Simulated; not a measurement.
Consider Cr.

Input

```
crystal:
  lattice:
    - [-1.2846960778, 1.2846960778, 1.816560254]
    - [1.2846960778, -1.2846960778, 1.816560254]
    - [1.2846960778, 1.2846960778, -1.816560254]
  atoms:
    - { symbol: Cr, position: [0.0, 0.0, 0.0] }
basis:
  ecutwfc: 420
kpoints:
  mp_grid: { grid: [26, 26, 26] }
hamiltonian:
  xc: pbesol
scf:
  occupations: { method: gaussian, width: 0.15 }
output:
  forces: true
  stress: true
  eigenvalues: true
  write_density: true
  write_potential: true
  elf: true
  volumetric_format: npy
```

Command:

```sh
dft run input.yaml --threads 1 --pin off --max-ram 2560MiB --backend cpu --events-out ev --progress --plain --runs-dir out
```

Below, planes, directions and counts refer to the conventional cell (a = 3.63 Å, b = 3.63 Å, c = 3.63 Å, α = 90.00°, β = 90.00°, γ = 90.00°).

Space group Fm-3m (the run itself found I4/mmm); computed pressure about −11 GPa in this cell; computed without spin polarisation.

Computed with DFT PBEsol, scalar-relativistic, plane waves, PAW.

Predict the valence pseudo-density and electron localisation function between the atoms.

Answer. Cr–Cr (2.57 Å): the density is about 0.33 e/Å³ at the midpoint; the ELF is about 0.30 at the midpoint: no shared electron pair shows on this line.

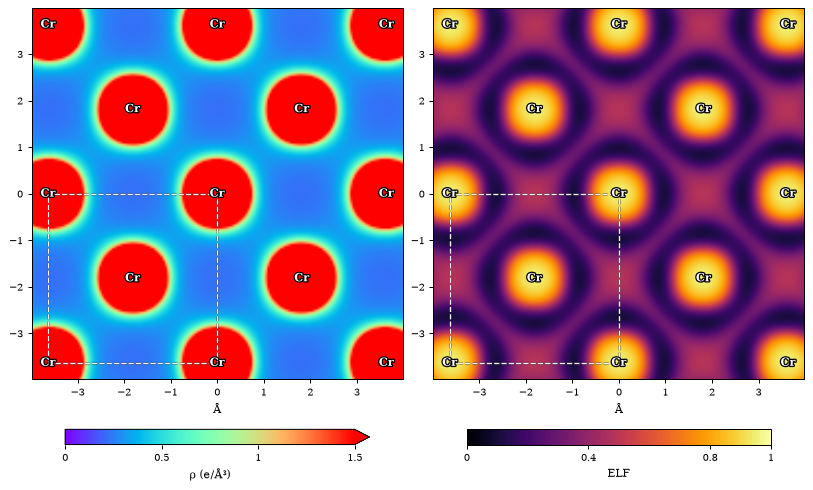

Computed valence pseudo-density and electron localisation function on the (001) plane of the conventional cell, in this order. 

The PBEsol single point behind this took 14 s (wall time) on one thread of Arm Neoverse V1, with a peak memory of 0.45 GiB. The host was shared, so the time is rough. The program was a development build.
